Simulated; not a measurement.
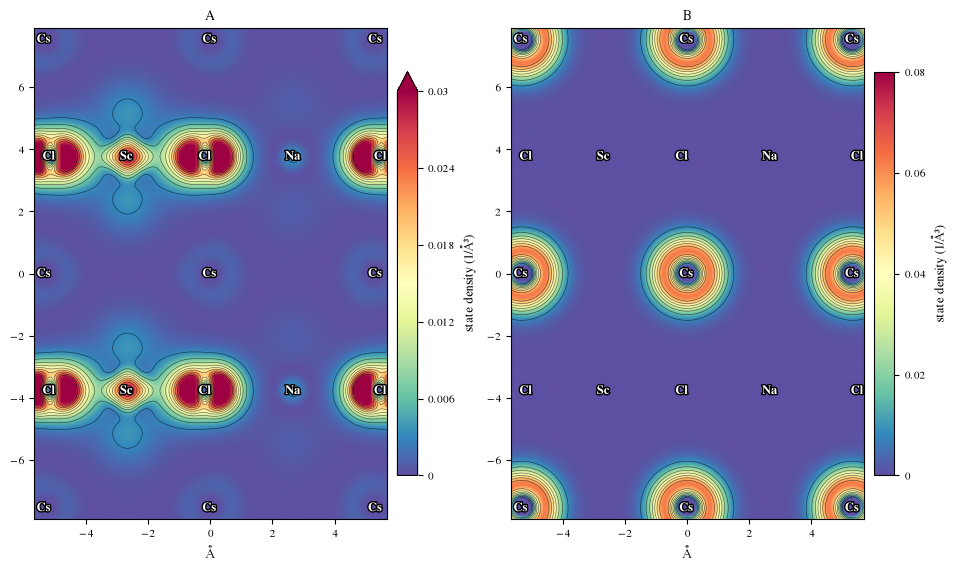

Cs₂NaScCl₆: densities of the states in two energy windows, on the (110) plane of the conventional cell.

Space group Fm-3m. The cell comes from a database of computed structures, not from a measurement.

Level of theory: DFT PBE, scalar-relativistic, plane waves, PAW.

Core electrons are frozen (PAW), so the fields are smoothed inside the atomic spheres.

Q: Match the panels to the energy ranges (zero at the valence-band maximum): −5.91 to −5.66 eV and −3.0 to −1.3 eV.

A: Panel A: −3.0 to −1.3 eV, a separate group of bands, mainly Cl 3p (90 %).
Panel B: −5.91 to −5.66 eV, a separate group of bands, mainly Cs 5p (over 95 %).
The characters are Löwdin shares on a minimal set of atomic orbitals.

Run time: 9.7 s on 2 threads of Arm Neoverse N1 (shared host), peak memory 0.63 GiB.
